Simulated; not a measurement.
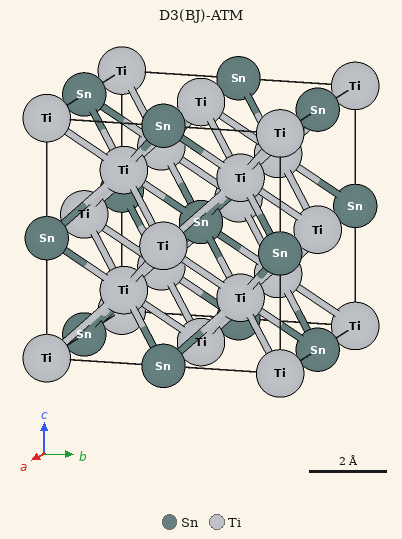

Crystalline Ti3Sn (set up in Fm-3m), relaxed (cell and atoms) with several dispersion corrections. The picture shows the result with D3(BJ)-ATM. Style: ball-and-stick. Shown: the conventional cell (4 times the calculation's cell), slightly off an axis. Lengths and directions refer to the drawn axes.

Computed with an electronic-structure code: PBEsol, built-in PAW. Settings: plane-wave cutoff 420 eV; k-point mesh 7 × 7 × 7; occupations fermi-dirac; smearing width 0.05 eV; no spin polarisation; cell and atoms relaxed; force threshold 0.01 eV/Å.

```json
{"dispersion correction": "D3(BJ)-ATM", "volume (Å³/atom)": "16.619", "a (Å)": "6.430"}
{"dispersion correction": "none", "volume (Å³/atom)": "17.248", "a (Å)": "6.511"}
{"dispersion correction": "D4", "volume (Å³/atom)": "17.027", "a (Å)": "6.483"}
{"dispersion correction": "D3(BJ)", "volume (Å³/atom)": "?", "a (Å)": "?"}
```

One row is withheld. What does the calculation give there?

Answer. With D3(BJ) the volume is the smallest of the series, below D3(BJ)-ATM (16.619). The calculation gives 16.478 Å³/atom (a = 6.412 Å). In order of volume: D3(BJ) < D3(BJ)-ATM < D4 < none; the spread is 4.7 %.

Timing: 4 timed runs behind this (inputs of 4 atoms) took 9 to 12 s of wall time each, on 2 threads of Arm Neoverse V2. For example: PBEsol cell relaxation, 9 s; PBEsol+D3(BJ) cell relaxation, 11 s; PBEsol+D4 cell relaxation, 12 s. The times give a sense of scale, and aren't a controlled comparison. The hosts were shared with other jobs. The program was a development build.
